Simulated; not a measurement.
```
Ti Al C
1.0
     3.00588    0.00000    0.00000
    -1.50294    2.60317    0.00000
     0.00000    0.00000   13.43773
Ti Al C
4 2 2
Direct
  0.33333 0.66667 0.08520
  0.66667 0.33333 0.58520
  0.66667 0.33333 0.91480
  0.33333 0.66667 0.41480
  0.33333 0.66667 0.75000
  0.66667 0.33333 0.25000
  0.00000 0.00000 0.00000
  0.00000 0.00000 0.50000
```

Space group P6₃/mmc; a structure from a database of computed crystals, not necessarily the ambient phase; changed on purpose from its base cell (volume × 0.94, shape and atoms relaxed); computed pressure about 10 GPa in this cell; computed without spin polarisation.

Level of theory: DFT PBE, scalar-relativistic, plane waves, PAW.

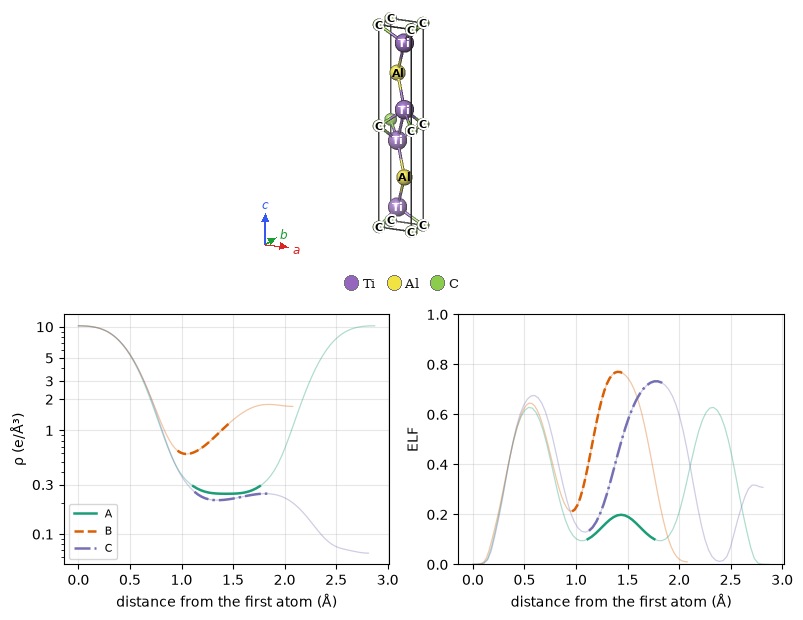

Ti2AlC. Valence electron density and electron localisation function along straight lines between neighbouring atoms. Thin, pale parts lie inside the atomic spheres. The structure is drawn too.

In a PAW calculation such maps are meaningful between the atoms, not at the nuclei.

### Which curve belongs to which contact (Ti–Al, Ti–C and Ti–Ti)? The first atom named is at distance zero.

Curve A: Ti–Ti (2.87 Å): ρ is about 0.25 e/Å³ halfway; the ELF is about 0.20 at the midpoint: no localised pair shows between them. Curve B: Ti–C (2.08 Å): ρ is about 0.59 e/Å³ halfway; the ELF peaks at about 0.75 in the valence shell of C, 0.7 Å from its nucleus, and is about 0.25 at the midpoint. Curve C: Ti–Al (2.81 Å): ρ is about 0.21 e/Å³ halfway; the ELF is about 0.45 at the midpoint.

Time and hardware: a run of the PBE fixed-volume relaxation behind this (8 atoms in its input) needed 74 s on 2 threads of Intel Xeon Platinum 8259CL (Skylake/Cascade Lake), with a peak memory of 0.67 GiB. Launch command: `dft run input.yaml --threads 2 --pin off --max-ram 5120MiB --backend cpu --events-out ev --progress --plain --runs-dir out`. The host was shared, and the program was a development build.
